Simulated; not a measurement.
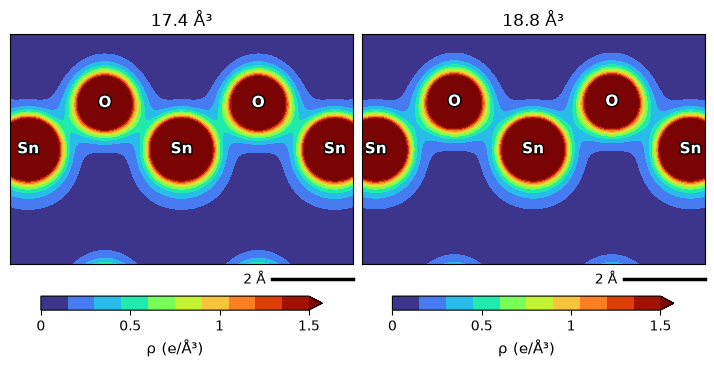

SnO. The valence electron density of cells scaled evenly to different volumes (given per atom above each panel), on the (010) plane of each (indices in the axes of the cell below), at one length scale and on one colour scale.

A structure from a database of computed crystals, not necessarily the ambient phase.

These are results of Kohn-Sham DFT of a periodic cell, r2SCAN with D4, built-in PAW, not measurements.

The density is the valence pseudo-density of a PAW calculation; it isn't the true density close to the nuclei.

The largest cell:

```cif
data_structure
_symmetry_space_group_name_H-M 'P 1'
_symmetry_Int_Tables_number 1
_cell_length_a 3.8885
_cell_length_b 3.8885
_cell_length_c 4.9828
_cell_angle_alpha 90.000
_cell_angle_beta 90.000
_cell_angle_gamma 90.000
_cell_volume 75.34
loop_
_atom_site_label
_atom_site_type_symbol
_atom_site_fract_x
_atom_site_fract_y
_atom_site_fract_z
_atom_site_occupancy
Sn1 Sn 0.50000 0.00000 0.76463 1
Sn2 Sn 0.00000 0.50000 0.23537 1
O1 O 0.00000 0.00000 0.00000 1
O2 O 0.50000 0.50000 0.00000 1
```

| volume (Å³/atom) | Sn–O contact in the plane (Å) | ρ at its midpoint (e/Å³) | pressure (GPa) | gap on the mesh (eV) | 
| --- | --- | --- | --- | --- |
| 17.41 | 2.212 | 0.475 | 0.8 | 0.41 | 
| 18.12 | 2.242 | ? | ? | ? | 
| 18.84 | 2.271 | 0.425 | −6.1 | 0.73 | 

### What values belong in the row with question marks?

Over the known rows ln ρ falls by 1.89 per Å of Sn–O distance (the line through the two), which gives 0.449 e/Å³ at 2.242 Å; the calculation gives 0.449 e/Å³. For the pressure, a straight line in volume between the neighbouring rows gives −2.6 GPa; the calculation gives −3.0, lower because pressure rises ever faster on compression. For the gap on the mesh, a straight line in volume between the neighbouring rows gives 0.57 eV; the calculation gives 0.58.

Timing: 3 timed runs behind this (r2SCAN+D4 single point; inputs of 4 atoms) took 3.1 to 3.2 s of wall time each, on 2 threads of Intel Xeon Platinum 8581C (Emerald Rapids). Launch command: `dft run input.yaml --threads 2 --pin off --max-ram 5120MiB --backend cpu --events-out ev --progress --plain --runs-dir out`. The hosts were shared with other jobs. The program was a development build.
